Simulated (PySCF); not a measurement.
# MgTe: dielectric calculation

The run: dielectric calculation of MgTe (2 atoms in the cell). Method and program: Kohn-Sham DFT of a periodic cell in Gaussian orbitals, PBE, DZVP-MOLOPT-SR/GTH-PBE, no spin polarisation (PySCF 2.14.0).

The structure derives from a Materials Project entry.

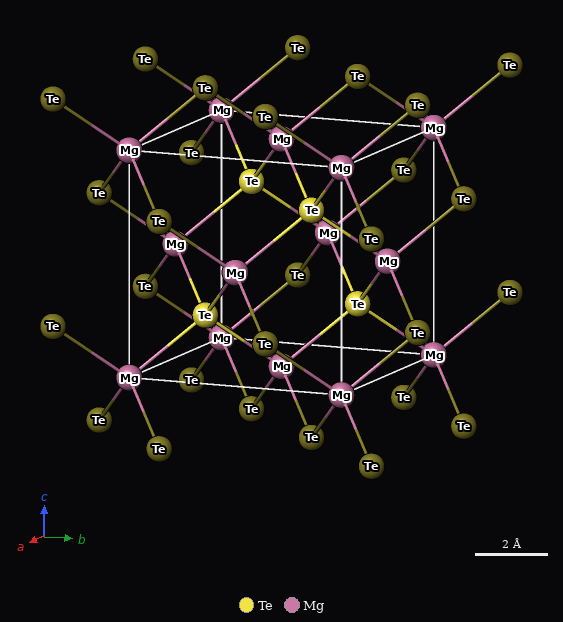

Figure 1. The structure (ball-and-stick view of the cell 4 times as large as that of the calculation, set on its symmetry axes, seen slightly off an axis; neighbours outside the cell are drawn fainter).

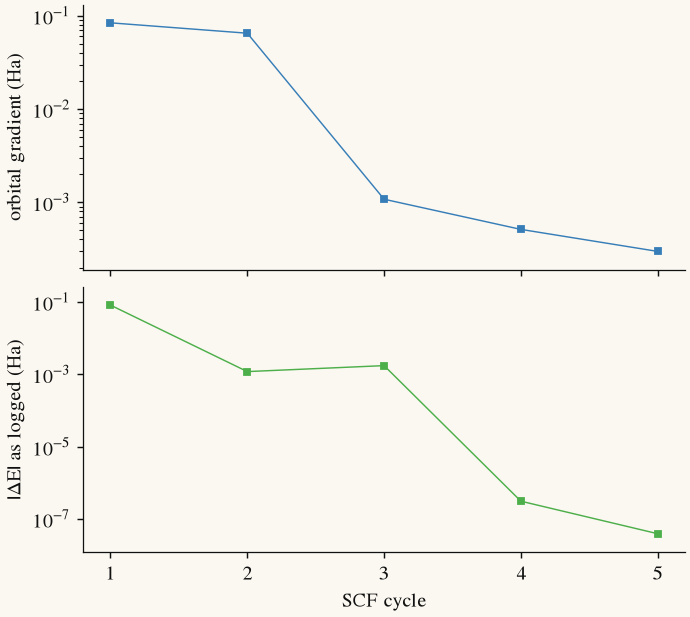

Figure 2. Convergence of the self-consistent field: orbital gradient and size of the energy change against the SCF cycle. The residual falls at every step.

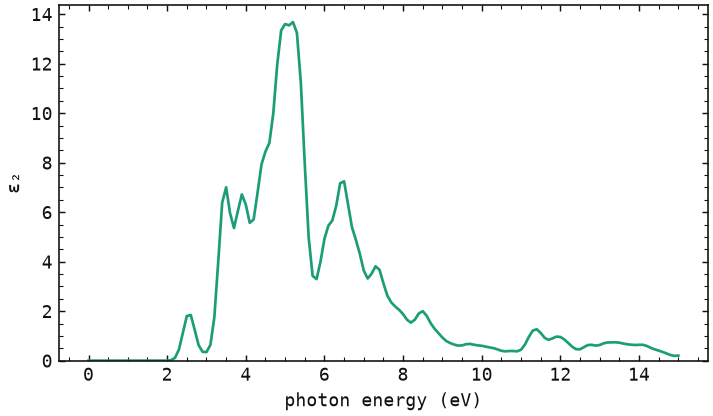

Figure 3. Imaginary part of the dielectric function (first component that the program prints). The highest peak, 13.7, lies at 5.20 eV.

These pictures come from the run below.

**Input file**
```python
import json
import numpy as np
from pyscf.pbc import gto, scf, dft, df

cell = gto.Cell()
cell.a = '''
  0.0000000000    3.2319988239    3.2319988239
  3.2319988239    0.0000000000    3.2319988239
  3.2319988239    3.2319988239    0.0000000000'''
cell.atom = '''
Te   1.6159994120    1.6159994120    1.6159994120
Mg   0.0000000000    0.0000000000    0.0000000000'''
cell.unit = 'A'
cell.basis = {'Mg': 'DZVP-MOLOPT-SR-GTH-q10', 'Te': 'DZVP-MOLOPT-SR-GTH-q6'}
cell.pseudo = {'Mg': 'GTH-PBE-q10', 'Te': 'GTH-PBE-q6'}
cell.ke_cutoff = 200  # hartree
cell.exp_to_discard = 0.05
cell.precision = 1e-08
cell.space_group_symmetry = True
cell.symmorphic = False
cell.max_memory = 4900  # MB
cell.verbose = 4
cell.build()

res = {}
kpts = cell.make_kpts([2, 2, 2], space_group_symmetry=True, time_reversal_symmetry=True)
cell.space_group_symmetry = False  # the mesh holds the operations; no search on the supercells of the integral code
mf = dft.KRKS(cell, kpts, xc='pbe')
mf = mf.multigrid_numint()
mf = mf.smearing(sigma=0.00183747, method='fermi')  # hartree
mf.conv_tol = 1e-07
mf.max_cycle = 60

mf.kernel()
res.update(converged=bool(mf.converged), e_tot=mf.e_tot, nelec=cell.nelectron, nao=cell.nao, mesh=list(map(int, cell.mesh)), a=cell.lattice_vectors().tolist(), coords=cell.atom_coords().tolist(),
           mo_energy=[np.real(x).tolist() for x in mf.mo_energy], mo_occ=[np.real(x).tolist() for x in mf.mo_occ])
res.update(e_free=mf.e_free, e_zero=mf.e_zero)
res.update(kpts=kpts.kpts_scaled_ibz.tolist(), weights=kpts.weights_ibz.tolist())
res['parts'] = {k: float(np.real(v)) for k, v in mf.scf_summary.items() if np.isscalar(v)}
json.dump(res, open('results.json', 'w'))
if not mf.converged:
    raise SystemExit('SCF not converged')

print('levels (eV)')
for i, kp in enumerate(res['kpts'][:40]):
    print('k %7.4f %7.4f %7.4f  ' % tuple(kp), ' '.join('%.3f' % (x * 27.211386) for x in res['mo_energy'][i][:13]))

mf = mf.to_khf()  # unfold to the whole mesh
kpts = mf.kpts
# Mulliken populations
dm, s = np.asarray(mf.make_rdm1()), np.asarray(mf.get_ovlp())
sites = cell.aoslice_by_atom()[:, 2:]
tot = np.einsum('kij,kji->i', dm, s).real / len(kpts)
res['mulliken'] = [cell.atom_charge(i) - tot[a0:a1].sum() for i, (a0, a1) in enumerate(sites)]
print('Mulliken charges', np.round(res['mulliken'], 5))

# dielectric tensor and absorption of independent particles, on a finer shifted mesh
from pyscf.pbc.gto.pseudo.ppnl_velgauge import get_gth_pp_nl_velgauge_commutator
kd = cell.make_kpts([6, 6, 6], with_gamma_point=False)
e, c = mf.get_bands(kd)
v = np.asarray(cell.pbc_intor('int1e_ipovlp', comp=3, hermi=0, kpts=kd))
v = v - np.asarray(get_gth_pp_nl_velgauge_commutator(cell, q=np.zeros(3), kpts=kd)).reshape(v.shape)  # v = p - [r, V_nl]
no = cell.nelectron // 2
w = np.arange(0, 15.01, 0.1) / 27.211386
eps, im = np.eye(3), np.zeros((3, len(w)))
for i in range(len(kd)):
    m = np.einsum('pi,xpq,qa->xia', c[i][:, :no].conj(), v[i], c[i][:, no:])
    d = e[i][no:] - e[i][:no, None]
    eps = eps + 16 * np.pi / cell.vol / len(kd) * np.einsum('xia,yia,ia->xy', m.conj(), m, d**-3.0).real
    g = np.exp(-((w[:, None, None] - d) / 0.0055) ** 2 / 2) / (0.0055 * np.sqrt(2 * np.pi))
    im += 8 * np.pi**2 / cell.vol / len(kd) * np.einsum('xia,ia,wia->xw', abs(m) ** 2, d**-2.0, g)
res.update(eps=eps.tolist(), im=im.tolist(), w=(w * 27.211386).tolist())
print('dielectric tensor\n', eps)
for a, b in zip(res['w'][::5], im.T[::5]):
    print('%7.2f %9.4f %9.4f %9.4f' % (a, *b))
res['done'] = True
json.dump(res, open('results.json', 'w'))
```

Run as:
```bash
OMP_NUM_THREADS=2 python -u run.py > log
```

**Output**
```
Discarded 0 diffused primitive functions, 0 contracted functions

PySCF version 2.14.0

[INPUT] verbose = 4
[INPUT] num. atoms = 2
[INPUT] num. electrons = 16
[INPUT] charge = 0
[INPUT] spin (= nelec alpha-beta = 2S) = 0
[INPUT] symmetry False subgroup None
[INPUT] Mole.unit = A
[INPUT] Symbol           X                Y                Z      unit          X                Y                Z       unit  Magmom
[INPUT]  1 Te     1.615999412000   1.615999412000   1.615999412000 AA    3.053796306138   3.053796306138   3.053796306138 Bohr   0.0
[INPUT]  2 Mg     0.000000000000   0.000000000000   0.000000000000 AA    0.000000000000   0.000000000000   0.000000000000 Bohr   0.0

nuclear repulsion = -29.4622449546796
number of shells = 5
number of NR pGTOs = 73
number of NR cGTOs = 22
basis = {'Mg': 'DZVP-MOLOPT-SR-GTH-q10', 'Te': 'DZVP-MOLOPT-SR-GTH-q6'}
ecp = {}
lattice vectors  a1 [0.000000000, 6.107592612, 6.107592612]
                 a2 [6.107592612, 0.000000000, 6.107592612]
                 a3 [6.107592612, 6.107592612, 0.000000000]
dimension = 3
low_dim_ft_type = None
Cell volume = 455.659
exp_to_discard = 0.05
rcut = 29.927093760901222 (nimgs = [5 5 5])
precision = 1e-08
pseudo = {'Mg': 'GTH-PBE-q10', 'Te': 'GTH-PBE-q6'}
ke_cutoff = 200
    = [57 57 57] mesh (185193 PWs)
[Cell] Point group symbol:  -43m
time reversal: True
k-points in IBZ                         weights
  0:  0.000000,  0.000000,  0.000000    1/8
  1:  0.500000,  0.500000,  0.000000    3/8
  2:  0.500000,  0.500000,  0.500000    4/8

******** <class 'pyscf.pbc.scf.smearing.SmearingKsymAdaptedKRKS'> ********
method = SmearingKsymAdaptedKRKS
initial guess = minao
damping factor = 0
level_shift factor = 0
DIIS = <class 'pyscf.scf.diis.CDIIS'>
diis_start_cycle = 1
diis_space = 8
diis_damp = 0
SCF conv_tol = 1e-07
SCF conv_tol_grad = None
SCF max_cycles = 60
direct_scf = True
direct_scf_tol = 1e-13

******** PBC SCF flags ********
N kpts (BZ) = 8
N kpts (IBZ) = 3
Exchange divergence treatment (exxdiv) = ewald
    madelung (= occupied orbital energy shift) = 0.1876705915617231
    Total energy shift due to Ewald probe charge = -1/2 * Nelec*madelung = -1.50136473249
DF object = <pyscf.pbc.df.fft.FFTDF object>
XC functionals = pbe
small_rho_cutoff = 0
Uniform grid, mesh = [57 57 57]
Set gradient conv threshold to 0.000316228
nelec by numeric integration = 16.00150105034914
init E= -71.5405466175678
    sigma = 0.00183747  Optimized mu = 0.153151958102  entropy = 2.15039210324e-09
nelec by numeric integration = 15.99998677526964
    Total E(T) = -71.4587997380311  Free energy = -71.4587997380351  E0 = -71.4587997380331
cycle= 1 E= -71.4587997380311  delta_E= 0.0817  |g|= 0.084  |ddm|=  4.2
    sigma = 0.00183747  Optimized mu = 0.165093012477  entropy = 6.78957884743e-08
nelec by numeric integration = 15.999986736405829
    Total E(T) = -71.4599863271894  Free energy = -71.4599863273142  E0 = -71.4599863272518
cycle= 2 E= -71.4599863271894  delta_E= -0.00119  |g|= 0.065  |ddm|= 0.622
    sigma = 0.00183747  Optimized mu = 0.15936274948  entropy = 1.13916606643e-08
nelec by numeric integration = 15.999986758741969
    Total E(T) = -71.4617303142284  Free energy = -71.4617303142494  E0 = -71.4617303142389
cycle= 3 E= -71.4617303142284  delta_E= -0.00174  |g|= 0.00108  |ddm|= 0.268
    sigma = 0.00183747  Optimized mu = 0.159436047066  entropy = 1.11693657578e-08
nelec by numeric integration = 15.999986757942377
    Total E(T) = -71.4617306261211  Free energy = -71.4617306261416  E0 = -71.4617306261314
cycle= 4 E= -71.4617306261211  delta_E= -3.12e-07  |g|= 0.000513  |ddm|= 0.00405
    sigma = 0.00183747  Optimized mu = 0.159449914027  entropy = 1.11952261287e-08
nelec by numeric integration = 15.999986757978974
    Total E(T) = -71.4617306655598  Free energy = -71.4617306655803  E0 = -71.46173066557
cycle= 5 E= -71.4617306655598  delta_E= -3.94e-08  |g|= 0.000298  |ddm|= 0.00126
    sigma = 0.00183747  Optimized mu = 0.15945672725  entropy = 1.1218915084e-08
nelec by numeric integration = 15.999986757978814
    Total E(T) = -71.4617306681443  Free energy = -71.4617306681649  E0 = -71.4617306681546
Extra cycle  E= -71.4617306681443  delta_E= -2.58e-09  |g|= 0.000302  |ddm|= 0.00039
converged SCF energy = -71.4617306681443
levels (eV)
k  0.0000  0.0000  0.0000   -72.574 -39.265 -39.265 -39.256 -6.938 3.247 3.249 3.249 5.375 8.561 8.594 8.594 14.574
k  0.5000  0.5000  0.0000   -72.574 -39.265 -39.265 -39.256 -6.029 -0.031 1.923 1.928 6.684 6.708 13.535 13.562 13.861
k  0.5000  0.5000  0.5000   -72.574 -39.265 -39.264 -39.255 -6.278 -0.218 2.773 2.774 6.231 9.261 9.261 12.403 15.743
Mulliken charges [-0.59753  0.59753]
nelec by numeric integration = 15.999986757978814
dielectric tensor
 [[ 5.46709  -0.127125 -0.127025]
 [-0.127125  5.467131 -0.127176]
 [-0.127025 -0.127176  5.467093]]
   0.00    0.0000    0.0000    0.0000
   0.50    0.0000    0.0000    0.0000
   1.00    0.0000    0.0000    0.0000
   1.50    0.0000    0.0000    0.0000
   2.00    0.0020    0.0020    0.0020
   2.50    1.8002    1.8005    1.7998
   3.00    0.3458    0.3458    0.3455
   3.50    7.0040    7.0044    7.0047
   4.00    6.3104    6.3090    6.3095
   4.50    8.4492    8.4511    8.4497
   5.00   13.6035   13.5980   13.6005
   5.50    7.9437    7.9463    7.9459
   6.00    4.9207    4.9210    4.9207
   6.50    7.2464    7.2450    7.2455
   7.00    3.6428    3.6434    3.6427
   7.50    3.1287    3.1286    3.1286
   8.00    1.8777    1.8775    1.8775
   8.50    1.9998    1.9998    1.9999
   9.00    0.9339    0.9341    0.9340
   9.50    0.6172    0.6171    0.6171
  10.00    0.6008    0.6008    0.6008
  10.50    0.3978    0.3977    0.3978
  11.00    0.4411    0.4410    0.4411
  11.50    1.1204    1.1204    1.1204
  12.00    0.9561    0.9560    0.9560
  12.50    0.4592    0.4592    0.4592
  13.00    0.6315    0.6315    0.6314
  13.50    0.7256    0.7256    0.7256
  14.00    0.6413    0.6412    0.6413
  14.50    0.4062    0.4063    0.4062
  15.00    0.2037    0.2038    0.2038
```

**Results in brief**

```json
{"quantity": "outcome", "value": "converged"}
{"quantity": "space group (tolerance 0.01 Å)", "value": "F-43m (216)"}
{"quantity": "electrons treated", "value": "16"}
{"quantity": "free energy", "value": "−1944.5728 eV"}
{"quantity": "total energy", "value": "−1944.5728 eV"}
{"quantity": "Fermi energy", "value": "4.339 eV"}
{"quantity": "gap on the k-point mesh", "value": "2.13 eV"}
{"quantity": "ε∞ (xx, yy, zz)", "value": "5.47, 5.47, 5.47"}
{"quantity": "hardware", "value": "2 threads of Arm Neoverse V1, 24 GiB of memory available, shared host"}
{"quantity": "wall time", "value": "2.5 min (CPU time 4.3 min)"}
{"quantity": "peak memory", "value": "2.4 GiB"}
```

**Remarks**

Points of doubt noted for this run: coarse mesh; density mesh low for hard elements. The k-point mesh may be coarse for a cell of this size, so the results may not be converged.
